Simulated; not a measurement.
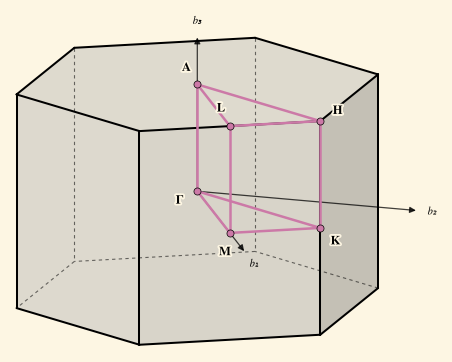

The figure shows the first Brillouin zone with its special points and a band path. Crystal: LiH, the input geometry of an electronic-structure calculation (not necessarily at equilibrium); the starting structure was generated, so it need not be a known form of this composition. The drawing is computed from the coordinates (standard cell, symmetry found to 0.002 Å).

Labels and path follow the convention of Hinuma et al. (2017), as computed by seekpath; the arrows show the directions of the reciprocal primitive vectors b₁, b₂, b₃.

Q: Name the Bravais lattice of the crystal.

A: A primitive hexagonal lattice (hP; extended symbol hP2). The zone is a hexagonal prism in its combinatorial type: 8 faces (6 with 4 edges, 2 with 6 edges), 18 edges, 12 vertices.

Q: In which order does the conventional band path visit the special points?

A: Γ–M–K–Γ–A–L–H–A | L–M | H–K

Run time: the run behind this (4 atoms in its input) needed 16 min of wall time on one NVIDIA H100 GPU, with 2 threads of AMD EPYC 7R13 (Zen 3). The host was shared, so the time is rough. The program was a development build.
